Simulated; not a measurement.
Geometry relaxation, with input and output: C7O (part 3 of 3)

The same run, continued: C7O (slab, 8 atoms in the cell); DFT PBE+D3(BJ), scalar-relativistic, plane waves, PAW, no spin polarisation; cutoff 420 eV, 12×12×1 k-mesh, Gaussian smearing of 0.05 eV. The structure derives from an entry of the Crystallography Open Database. The input holds or restrains some coordinates. It belongs to a series of runs on one base structure; here: CO put at a bridge C-C site.

Geometry of the input (Å; fractional positions):
```
2.4650  0.0000  0.0000
-1.2325  2.1348  0.0000
0.0000  0.0000  26.8487
C  0.6667  0.3333  0.3166
C  0.3333  0.6667  0.3166
C  0.3333  0.6667  0.4413
C  0.0000  0.0000  0.4414
C  0.0000  0.0000  0.5660
C  0.6667  0.3333  0.5661
C  0.8333  0.6667  0.6182
O  0.8333  0.6667  0.6611
```

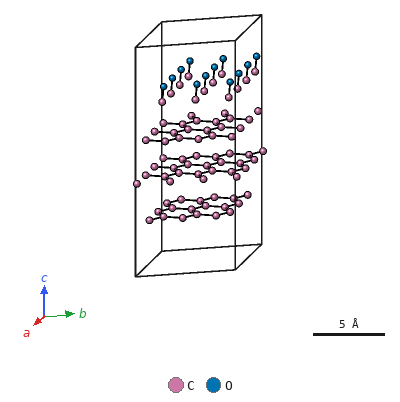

The geometry at step 20 of the log (ball-and-stick view of the 3 × 3 repeat of the cell, with the vacuum cut short, seen slightly off an axis).

**Trajectory as extended XYZ, continued**
```
8
Lattice="2.4650 0.0000 0.0000 -1.2325 2.1348 0.0000 0.0000 0.0000 26.8487" Properties=species:S:1:pos:R:3:forces:R:3 step=11 energy=-2319.01780
C     1.2325    0.7116    8.5000    0.0000   0.0212  -0.0535
C     0.0000    1.4232    8.5016    0.0000  -0.0098  -0.0730
C     0.0000    1.5824   11.6324    0.0000  -0.0430  -0.0358
C     0.0000    0.1582   11.6312    0.0000   0.0207   0.0259
C     0.0000   -0.0532   14.8123    0.0000   0.7689  -0.2689
C     1.2325    0.6643   14.6111    0.0000  -1.2290  -1.6961
C     1.2325    1.5152   16.1485    0.0000   0.1694   3.8114
O     1.2325    1.3249   17.3298    0.0000   0.3022  -1.7079
8
Lattice="2.4650 0.0000 0.0000 -1.2325 2.1348 0.0000 0.0000 0.0000 26.8487" Properties=species:S:1:pos:R:3:forces:R:3 step=12 energy=-2319.18893
C     1.2325    0.7116    8.5000    0.0000   0.0041  -0.1681
C     0.0000    1.4232    8.5016    0.0000   0.0184  -0.1620
C     0.0000    1.6501   11.4579    0.0000  -0.1028  -0.0225
C     0.0000    0.2253   11.4529    0.0000   0.0651   0.1736
C     0.0000   -0.0870   14.7038    0.0000   0.8411  -0.6325
C     1.2325    0.6390   14.4211    0.0000  -1.6259  -1.6808
C     1.2325    1.5636   16.0602    0.0000  -0.1411   5.5636
O     1.2325    1.3020   17.2384    0.0000   0.9411  -3.0691
8
Lattice="2.4650 0.0000 0.0000 -1.2325 2.1348 0.0000 0.0000 0.0000 26.8487" Properties=species:S:1:pos:R:3:forces:R:3 step=13 energy=-2319.51962
C     1.2325    0.7116    8.5000    0.0000   0.0043  -0.2758
C     0.0000    1.4232    8.5016    0.0000   0.0441  -0.2469
C     0.0000    1.7018   11.3608    0.0000  -0.1044  -0.1546
C     0.0000    0.2773   11.3452    0.0000   0.0390   0.3943
C     0.0000   -0.1448   14.5767    0.0000   0.2244  -0.3368
C     1.2325    0.5813   14.2357    0.0000  -1.3999  -0.4161
C     1.2325    1.6134   16.0497    0.0000  -0.0709   4.4489
O     1.2325    1.3429   17.2240    0.0000   1.2634  -3.4140
8
Lattice="2.4650 0.0000 0.0000 -1.2325 2.1348 0.0000 0.0000 0.0000 26.8487" Properties=species:S:1:pos:R:3:forces:R:3 step=14 energy=-2319.84194
C     1.2325    0.7116    8.5000    0.0000   0.0062  -0.2515
C     0.0000    1.4232    8.5016    0.0000   0.0299  -0.2355
C     0.0000    1.6924   11.3836    0.0000  -0.0288  -0.3997
C     0.0000    0.2691   11.3548    0.0000  -0.0206   0.5592
C     0.0000   -0.2067   14.5377    0.0000  -0.2202  -1.1943
C     1.2325    0.5065   14.2061    0.0000  -0.5843   1.1098
C     1.2325    1.6435   16.2072    0.0000  -0.0098   2.8807
O     1.2325    1.4608   17.3782    0.0000   0.8270  -2.4703
8
Lattice="2.4650 0.0000 0.0000 -1.2325 2.1348 0.0000 0.0000 0.0000 26.8487" Properties=species:S:1:pos:R:3:forces:R:3 step=15 energy=-2320.20583
C     1.2325    0.7116    8.5000    0.0000   0.0004  -0.2154
C     0.0000    1.4232    8.5016    0.0000   0.0274  -0.2043
C     0.0000    1.6760   11.4158    0.0000  -0.0140  -0.3981
C     0.0000    0.2533   11.3902    0.0000  -0.0377   0.4574
C     0.0000   -0.2688   14.4907    0.0000  -0.4882  -2.0189
C     1.2325    0.4300   14.2422    0.0000   0.2038   1.2385
C     1.2325    1.6620   16.3581    0.0000   0.0295   2.8656
O     1.2325    1.5936   17.5237    0.0000   0.2791  -1.7227
8
Lattice="2.4650 0.0000 0.0000 -1.2325 2.1348 0.0000 0.0000 0.0000 26.8487" Properties=species:S:1:pos:R:3:forces:R:3 step=16 energy=-2320.63054
C     1.2325    0.7116    8.5000    0.0000   0.0113  -0.1926
C     0.0000    1.4232    8.5016    0.0000   0.0155  -0.1748
C     0.0000    1.6549   11.4501    0.0000  -0.0011  -0.5345
C     0.0000    0.2330   11.4200    0.0000  -0.0561   0.4673
C     0.0000   -0.3034   14.4354    0.0000  -0.7004  -2.7334
C     1.2325    0.3882   14.2552    0.0000   0.6481   1.3874
C     1.2325    1.6590   16.5327    0.0000   0.1966   3.6603
O     1.2325    1.6896   17.6935    0.0000  -0.1141  -1.8774
8
Lattice="2.4650 0.0000 0.0000 -1.2325 2.1348 0.0000 0.0000 0.0000 26.8487" Properties=species:S:1:pos:R:3:forces:R:3 step=17 energy=-2321.03595
C     1.2325    0.7116    8.5000    0.0000   0.0252  -0.1717
C     0.0000    1.4232    8.5016    0.0000  -0.0063  -0.1521
C     0.0000    1.6334   11.4814    0.0000   0.0909  -0.7390
C     0.0000    0.2125   11.4430    0.0000  -0.1317   0.5452
C     0.0000   -0.3243   14.3832    0.0000  -1.3304  -2.4490
C     1.2325    0.3567   14.2483    0.0000   1.3752   1.4478
C     1.2325    1.6451   16.7127    0.0000   0.4806   4.1689
O     1.2325    1.7724   17.8702    0.0000  -0.5038  -2.6494
8
Lattice="2.4650 0.0000 0.0000 -1.2325 2.1348 0.0000 0.0000 0.0000 26.8487" Properties=species:S:1:pos:R:3:forces:R:3 step=18 energy=-2321.34390
C     1.2325    0.7116    8.5000    0.0000   0.0173  -0.1744
C     0.0000    1.4232    8.5016    0.0000   0.0002  -0.1525
C     0.0000    1.6145   11.4785    0.0000   0.1050  -0.8325
C     0.0000    0.1937   11.4384    0.0000  -0.1407   0.5552
C     0.0000   -0.3341   14.3100    0.0000  -1.5279  -1.3398
C     1.2325    0.3459   14.2342    0.0000   1.5821   1.0691
C     1.2325    1.6287   16.9036    0.0000   0.8677   4.3573
O     1.2325    1.8229   18.0591    0.0000  -0.9037  -3.4831
8
Lattice="2.4650 0.0000 0.0000 -1.2325 2.1348 0.0000 0.0000 0.0000 26.8487" Properties=species:S:1:pos:R:3:forces:R:3 step=19 energy=-2321.59087
C     1.2325    0.7116    8.5000    0.0000   0.0058  -0.1883
C     0.0000    1.4232    8.5016    0.0000   0.0066  -0.1549
C     0.0000    1.5669   11.4564    0.0000   0.0451  -0.4649
C     0.0000    0.1449   11.4359    0.0000  -0.0822   0.3338
C     0.0000   -0.2953   14.3344    0.0000  -0.7101  -0.4329
C     1.2325    0.4016   14.3115    0.0000   0.7599   0.3477
C     1.2325    1.6289   17.1014    0.0000   0.6279   3.5211
O     1.2325    1.7838   18.2552    0.0000  -0.6533  -2.9625
8
Lattice="2.4650 0.0000 0.0000 -1.2325 2.1348 0.0000 0.0000 0.0000 26.8487" Properties=species:S:1:pos:R:3:forces:R:3 step=20 energy=-2321.73630
C     1.2325    0.7116    8.5000    0.0000  -0.0009  -0.1673
C     0.0000    1.4232    8.5016    0.0000   0.0075  -0.1333
C     0.0000    1.5266   11.4745    0.0000  -0.0075  -0.1630
C     0.0000    0.1036   11.4706    0.0000  -0.0236   0.0924
C     0.0000   -0.2660   14.4088    0.0000  -0.0811  -0.1747
C     1.2325    0.4430   14.3998    0.0000   0.1248   0.1772
C     1.2325    1.6487   17.3004    0.0000   0.3211   2.0315
O     1.2325    1.7561   18.4454    0.0000  -0.3402  -1.6625
8
Lattice="2.4650 0.0000 0.0000 -1.2325 2.1348 0.0000 0.0000 0.0000 26.8487" Properties=species:S:1:pos:R:3:forces:R:3 step=21 energy=-2321.81655
C     1.2325    0.7116    8.5000    0.0000  -0.0034  -0.1629
C     0.0000    1.4232    8.5016    0.0000   0.0065  -0.1264
C     0.0000    1.4940   11.4778    0.0000  -0.0456   0.1094
C     0.0000    0.0701   11.4875    0.0000   0.0220  -0.0882
C     0.0000   -0.2361   14.4858    0.0000   0.3881   0.0080
C     1.2325    0.4817   14.4871    0.0000  -0.3538   0.0187
C     1.2325    1.6637   17.4934    0.0000   0.1193   0.5694
O     1.2325    1.7279   18.6290    0.0000  -0.1332  -0.3323
8
Lattice="2.4650 0.0000 0.0000 -1.2325 2.1348 0.0000 0.0000 0.0000 26.8487" Properties=species:S:1:pos:R:3:forces:R:3 step=22 energy=-2321.86694
C     1.2325    0.7116    8.5000    0.0000  -0.0027  -0.1090
C     0.0000    1.4232    8.5016    0.0000   0.0024  -0.0891
C     0.0000    1.4501   11.5523    0.0000  -0.0352   0.0728
C     0.0000    0.0263   11.5600    0.0000   0.0214  -0.0734
C     0.0000   -0.1755   14.6131    0.0000   0.2984   0.0199
C     1.2325    0.5408   14.6150    0.0000  -0.2735   0.0079
C     1.2325    1.6524   17.6919    0.0000   0.0679   0.2618
O     1.2325    1.6945   18.8261    0.0000  -0.0784  -0.0919
8
Lattice="2.4650 0.0000 0.0000 -1.2325 2.1348 0.0000 0.0000 0.0000 26.8487" Properties=species:S:1:pos:R:3:forces:R:3 step=23 energy=-2321.89797
C     1.2325    0.7116    8.5000    0.0000  -0.0010  -0.0934
C     0.0000    1.4232    8.5016    0.0000   0.0002  -0.0814
C     0.0000    1.4297   11.5797    0.0000  -0.0139  -0.0135
C     0.0000    0.0062   11.5808    0.0000   0.0063   0.0449
C     0.0000   -0.1329   14.6967    0.0000   0.0427  -0.0133
C     1.2325    0.5789   14.6955    0.0000  -0.0269   0.0648
C     1.2325    1.6435   17.8813    0.0000   0.0381   0.0323
O     1.2325    1.6696   19.0146    0.0000  -0.0455   0.0596
8
Lattice="2.4650 0.0000 0.0000 -1.2325 2.1348 0.0000 0.0000 0.0000 26.8487" Properties=species:S:1:pos:R:3:forces:R:3 step=24 energy=-2321.92139
C     1.2325    0.7116    8.5000    0.0000   0.0020  -0.0513
C     0.0000    1.4232    8.5016    0.0000  -0.0028  -0.0540
C     0.0000    1.4040   11.6620    0.0000  -0.0063  -0.0034
C     0.0000   -0.0193   11.6635    0.0000   0.0042   0.0234
C     0.0000   -0.0844   14.8515    0.0000  -0.0237   0.1192
C     1.2325    0.6264   14.8593    0.0000   0.0328  -0.1087
C     1.2325    1.6348   18.0695    0.0000  -0.0104  -0.0832
O     1.2325    1.6343   19.2023    0.0000   0.0043   0.1581
8
Lattice="2.4650 0.0000 0.0000 -1.2325 2.1348 0.0000 0.0000 0.0000 26.8487" Properties=species:S:1:pos:R:3:forces:R:3 step=25 energy=-2321.93372
C     1.2325    0.7116    8.5000    0.0000   0.0039  -0.0236
C     0.0000    1.4232    8.5016    0.0000  -0.0046  -0.0356
C     0.0000    1.3933   11.7348    0.0000   0.0083  -0.0504
C     0.0000   -0.0298   11.7343    0.0000  -0.0080   0.0361
C     0.0000   -0.0475   14.9414    0.0000  -0.1819   0.1367
C     1.2325    0.6605   14.9490    0.0000   0.1862  -0.0911
C     1.2325    1.6180   18.2615    0.0000  -0.0278  -0.0124
O     1.2325    1.6068   19.3952    0.0000   0.0239   0.0408
8
Lattice="2.4650 0.0000 0.0000 -1.2325 2.1348 0.0000 0.0000 0.0000 26.8487" Properties=species:S:1:pos:R:3:forces:R:3 step=26 energy=-2321.94090
C     1.2325    0.7116    8.5000    0.0000   0.0050  -0.0137
C     0.0000    1.4232    8.5016    0.0000  -0.0052  -0.0308
C     0.0000    1.3822   11.7630    0.0000   0.0179  -0.0135
C     0.0000   -0.0407   11.7626    0.0000  -0.0159   0.0528
C     0.0000   -0.0073   15.1237    0.0000  -0.2667   0.0665
C     1.2325    0.6993   15.1287    0.0000   0.2681  -0.0845
C     1.2325    1.5955   18.4544    0.0000  -0.0415   0.0371
O     1.2325    1.5772   19.5885    0.0000   0.0384  -0.0149
8
Lattice="2.4650 0.0000 0.0000 -1.2325 2.1348 0.0000 0.0000 0.0000 26.8487" Properties=species:S:1:pos:R:3:forces:R:3 step=27 energy=-2321.94447
C     1.2325    0.7116    8.5000    0.0000   0.0052   0.0206
C     0.0000    1.4232    8.5016    0.0000  -0.0053  -0.0065
C     0.0000    1.3884   11.9068    0.0000   0.0126   0.0095
C     0.0000   -0.0346   11.9095    0.0000  -0.0097  -0.0333
C     0.0000    0.0242   15.2532    0.0000  -0.1607  -0.0483
C     1.2325    0.7329   15.2506    0.0000   0.1595   0.0567
C     1.2325    1.5541   18.6451    0.0000  -0.0070  -0.0358
O     1.2325    1.5519   19.7789    0.0000   0.0051   0.0377
8
Lattice="2.4650 0.0000 0.0000 -1.2325 2.1348 0.0000 0.0000 0.0000 26.8487" Properties=species:S:1:pos:R:3:forces:R:3 step=28 energy=-2321.94522
C     1.2325    0.7116    8.5000    0.0000   0.0027   0.0122
C     0.0000    1.4232    8.5016    0.0000  -0.0028  -0.0126
C     0.0000    1.4020   11.8687    0.0000   0.0025   0.0292
C     0.0000   -0.0212   11.8720    0.0000  -0.0009  -0.0318
C     0.0000    0.0160   15.2390    0.0000  -0.0064   0.0403
C     1.2325    0.7275   15.2416    0.0000   0.0061  -0.0330
C     1.2325    1.5437   18.6582    0.0000   0.0017   0.0103
O     1.2325    1.5455   19.7924    0.0000  -0.0030  -0.0147
8
Lattice="2.4650 0.0000 0.0000 -1.2325 2.1348 0.0000 0.0000 0.0000 26.8487" Properties=species:S:1:pos:R:3:forces:R:3 step=29 energy=-2321.94537
C     1.2325    0.7116    8.5000    0.0000   0.0016   0.0124
C     0.0000    1.4232    8.5016    0.0000  -0.0016  -0.0126
C     0.0000    1.4102   11.8699    0.0000   0.0010   0.0005
C     0.0000   -0.0129   11.8713    0.0000   0.0003  -0.0010
C     0.0000    0.0144   15.2475    0.0000   0.0014   0.0002
C     1.2325    0.7260   15.2479    0.0000  -0.0013   0.0020
C     1.2325    1.5377   18.6535    0.0000  -0.0008  -0.0025
O     1.2325    1.5383   19.7876    0.0000  -0.0005   0.0010
```

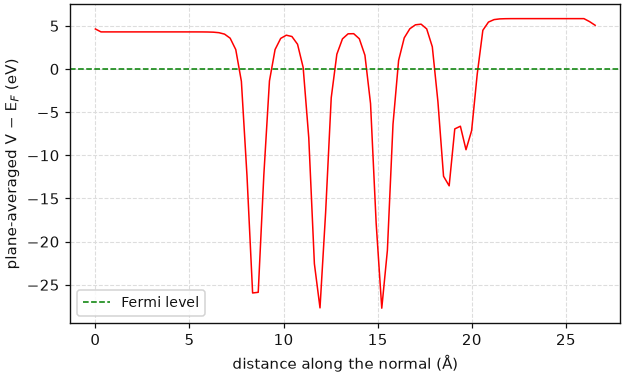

Plane average of the electrostatic potential energy of an electron across the cell, from the Fermi level. The vacuum level lies 5.84 eV above the Fermi level on the upper side and 4.30 eV on the lower.

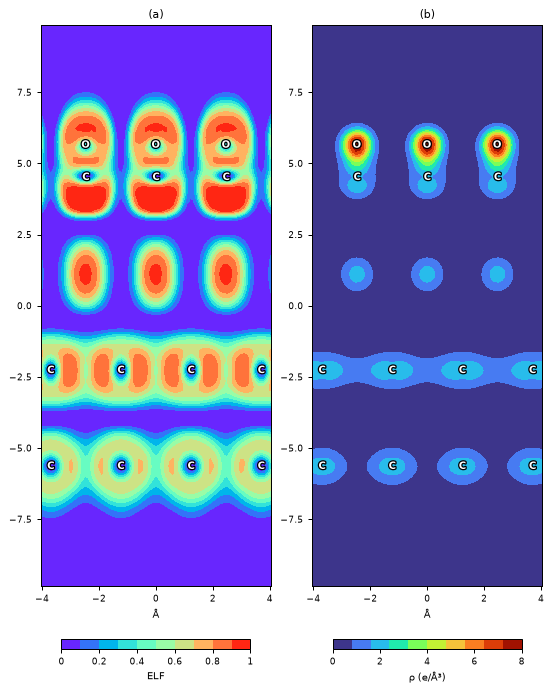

(a) electron localisation function; (b) valence pseudo-density on the (010) plane of the calculation cell, a cut from vacuum to vacuum. C–O (1.13 Å): ρ is about 4.1 e/Å³ halfway; the ELF peaks at about 0.85 between the atoms (inside overlapping PAW spheres, so only a guide) (a multiple bond by its length, whose ELF region spreads away from the axis). The density dies away to nearly zero in the vacuum. The plotted fields are those of the smooth pseudo-waves, so they aren't physical inside the PAW spheres.

**Summary**

| quantity | value |
| --- | --- |
| outcome | converged under the restraints of the input |
| electrons treated | 34 |
| free energy | −2321.9454 eV |
| work function, top face | 5.84 eV |
| work function, bottom face | 4.30 eV |
| Fermi energy | 0.799 eV |
| gap on the k-point mesh | none (metallic) |
| final volume | 141.29 Å³ |
| work function (upper face) | 5.84 eV |
| largest force (length of the vector) at the end, held atoms and coordinates included | 0.013 eV/Å |
| wall time | 7.4 min |
| peak memory | 0.53 GiB |

**Remarks**

Warnings of the run: the exchange-correlation potential is rough where the density is thin.

Hardware used: one thread of Intel Xeon Platinum 8488C (Sapphire Rapids). The host was shared with other jobs. The program was a development build.
